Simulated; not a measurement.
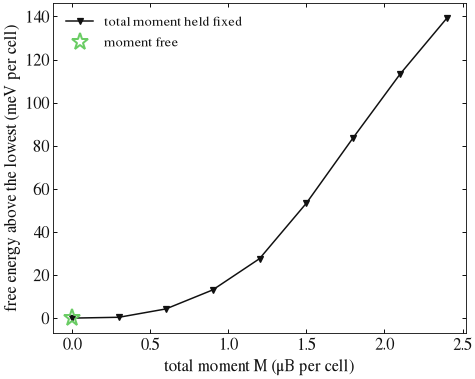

Fixed-spin-moment scan.
The run: TiP (P6_3/mmc, 8 atoms in the cell), by DFT, PBE+U, PAW, plane waves, scalar-relativistic; cutoff 420 eV, 7×7×2 k-mesh, Fermi–Dirac smearing of 0.05 eV, collinear spins, U = 3 eV on Ti d.

### Which total moment is preferred in this cell?

Among the held moments the energy is lowest at M = 0 μB. The best free run ends at M = 0.0 μB, at or below every held value. Antiparallel orders weren't tried, and these are the states found from these starts; lower ones may exist.

Time and hardware: 11 timed runs behind this (inputs of 8 atoms) needed 4 to 19 s of wall time each (median 9.6 s), on 2 threads (processor not recorded). The program was a development build.
